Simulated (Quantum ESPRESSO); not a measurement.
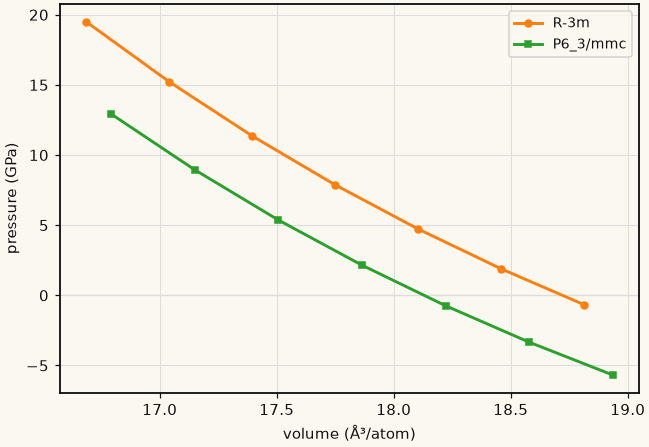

The plot gives the computed pressure against volume, with one curve for each structure, for MoS₂.

How it was computed, with Quantum ESPRESSO 7.5: plane-wave DFT, no spin polarisation; energies at scaled volumes of the given cell, shape and fractions fixed, counted from the fit's minimum, third-order Birch-Murnaghan fit. Level: PBE.

- occupations: Fermi–Dirac
- smearing width: 0.05 eV

Settings that differ: R-3m: density cutoff 5990 eV, wave cutoff 816 eV, k mesh 10×10×10, potentials SSSP-1.3-efficiency-PBE; P6_3/mmc: density cutoff 3810 eV, wave cutoff 952 eV, k mesh 10×10×3, potentials SG15-PBE-1.2.

Order the curves by fitted equilibrium volume, smallest first.

P6_3/mmc 18.132, R-3m 18.720 Å³/atom.

Order the curves by fitted bulk modulus, smallest first.

R-3m 132.2, P6_3/mmc 142.9 GPa.

For R-3m: what does the pressure do across the range?

It falls from 19.51 GPa at volume 16.685 Å³/atom to −0.68 GPa at 18.815 Å³/atom, and changes sign near 18.72 Å³/atom.

For P6_3/mmc: read off the course of the pressure.

It falls from 12.93 GPa at volume 16.79 Å³/atom to −5.68 GPa at 18.94 Å³/atom, and changes sign near 18.13 Å³/atom.

Note: the atomic fractions, and in a volume scan the shape, are frozen while scaling, which makes layered, chain and framework solids too stiff.

Of two timed runs behind this (PBE equation of state; inputs of 3 to 6 atoms), the shorter needed 8 min of wall time and the longer 19 min, on 2 MPI ranks of Arm Neoverse V1. Launch command: `OMP_NUM_THREADS=1 mpirun -n 2 pw.x -nk 2 -in pw.in > pw.out`. The hosts were shared with other jobs, which can slow a run.
